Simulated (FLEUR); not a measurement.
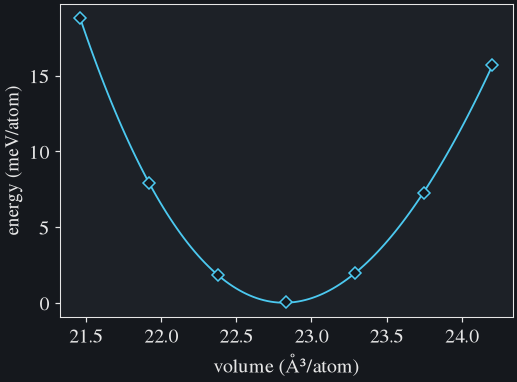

The plot gives the computed energy against volume for Ge, space group P6_3/mmc (No. 194).

Starting cell:
```
Ge
1.0
     3.99759    0.00000    0.00000
    -1.99879    3.46201    0.00000
     0.00000    0.00000    6.59938
Ge
4
Direct
  0.33333 0.66667 0.93710
  0.66667 0.33333 0.43710
  0.33333 0.66667 0.56290
  0.66667 0.33333 0.06290
```

Method: all-electron LAPW DFT, no spin polarisation; energies at scaled volumes of the given cell, shape and fractions fixed, counted from the fit's minimum, third-order Birch-Murnaghan fit (FLEUR MaX-R8.1 (later development tree)). Level: PBEsol.

| setting | value |
| --- | --- |
| k mesh | 8×8×4 |
| occupations | Fermi–Dirac |
| smearing width | 0.05 eV |
| potentials | all electron |
| program settings | basis FLAPW, kmax 4.71 1/bohr |

Question: How stiff is the solid, and where is its volume at rest?

Answer: A third-order Birch–Murnaghan fit gives V0 = 22.82 Å³/atom, B0 = 66.6 GPa and B′ = 4.6.

Note: the atomic fractions, and in a volume scan the shape, are frozen while scaling, which makes layered, chain and framework solids too stiff.

The computed values:

```json
{"volume (Å³/atom)": "21.46", "energy (meV/atom)": "18.79"}
{"volume (Å³/atom)": "21.92", "energy (meV/atom)": "7.89"}
{"volume (Å³/atom)": "22.38", "energy (meV/atom)": "1.86"}
{"volume (Å³/atom)": "22.83", "energy (meV/atom)": "0.03"}
{"volume (Å³/atom)": "23.29", "energy (meV/atom)": "1.95"}
{"volume (Å³/atom)": "23.75", "energy (meV/atom)": "7.26"}
{"volume (Å³/atom)": "24.20", "energy (meV/atom)": "15.67"}
```
